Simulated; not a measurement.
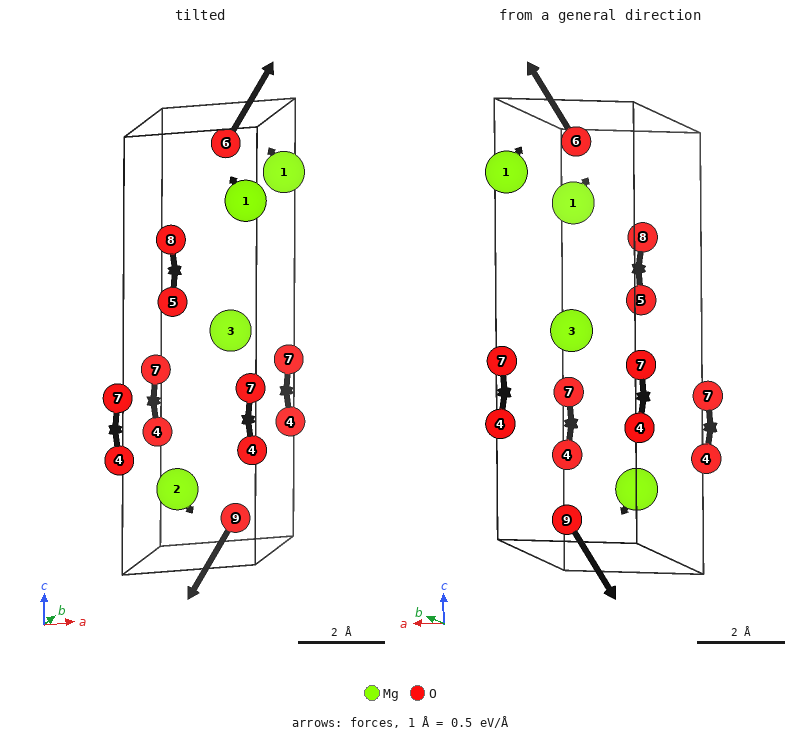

The figure gives a spheres-only picture of the atoms, viewed slightly off an axis and from a general direction. The outline marks the simulation cell. The arrows are the computed forces on the atoms.

System: MgO2. Level of theory and settings: DFT PBEsol, scalar-relativistic, plane waves, PAW, an energy cutoff of 420 eV, the zone sampled with 10×10×3 points, Gaussian smearing of 0.05 eV, no spin polarisation.

> Is the structure at rest?

No. The atoms still feel forces of up to about 0.96 eV/Å, far above a usual threshold of 0.01 to 0.03 eV/Å.

> Find the atom with the largest force.

O6 and O9, about 0.96 eV/Å.

Origin of the cell: a structure listed in the Materials Project. The cell was then strained or its atoms displaced on purpose. The program was used for an electronic-structure calculation on it.

Run time: the PBEsol single point behind this (9 atoms in its input) took 9.7 s of wall time on 2 threads of virtual AMD Turin (Zen 5), with a peak memory of 0.67 GiB. The host was shared, and the program was a development build.
